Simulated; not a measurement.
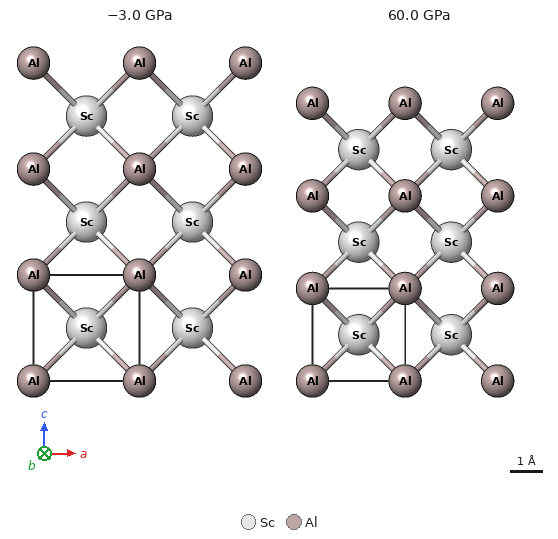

A crystal of ScAl (set up in Pm-3m), relaxed (cell and atoms) at several target pressures. The picture shows the first and the last member. The picture is a ball-and-stick view of the cell of the calculation, repeated 2 × 1 × 3 with one cell outlined, seen along the b axis.

Computed with an electronic-structure code: DFT PBEsol, scalar-relativistic, plane waves, PAW. Settings: plane-wave cutoff 420 eV; k-point mesh 12 × 12 × 12 at −3.0 to 8.0, 14 × 14 × 14 at 15.0 to 60.0 GPa; occupations gaussian; smearing width 0.1 eV; no spin polarisation; cell and atoms relaxed; force threshold 0.008 eV/Å.

```csv
pressure (GPa),volume (Å³/atom),a (Å)
−3.0,19.473,3.390
0.0,18.704,3.344
3.0,?,?
8.0,17.217,3.253
15.0,16.269,3.193
30.0,14.814,3.094
60.0,12.974,2.961
```

Q: Estimate the missing row from the others, and compare with the calculation.

A: Murnaghan's form V = V₀(1 + B′P/B₀)^(−1/B′), with V₀ = 18.704 Å³ from the row at zero pressure, fits the other rows with B₀ = 83.8 GPa and B′ = 3.37 (largest miss 0.042 Å³). At 3.0 GPa it gives 18.704 × (1 + 3.37 × 3.0/83.8)^(−1/3.37) = 18.082 Å³ per atom. The calculation gives 18.077 Å³/atom (a = 3.307 Å). The estimate is 0.005 Å³/atom too high. From the first member to the last: Sc–Sc 3.390 → 2.961 Å, Al–Sc 2.935 → 2.564 Å.

The whole series:

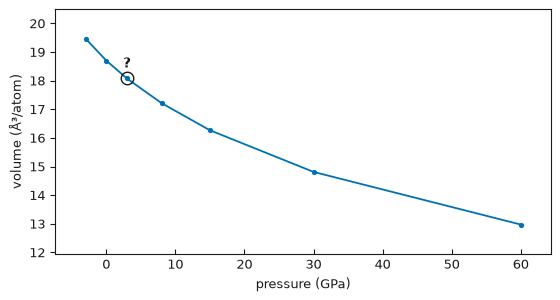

Time and hardware: 7 of the runs behind this (inputs of 2 atoms) took 4.8 to 8.1 s of wall time each (median 5.8 s), on 1 to 2 threads of Arm Neoverse V2 or Intel Xeon 6975P-C (Granite Rapids). For example: PBEsol cell relaxation, 5.8 s on 2 threads. The hosts were shared with other jobs. The program was a development build.
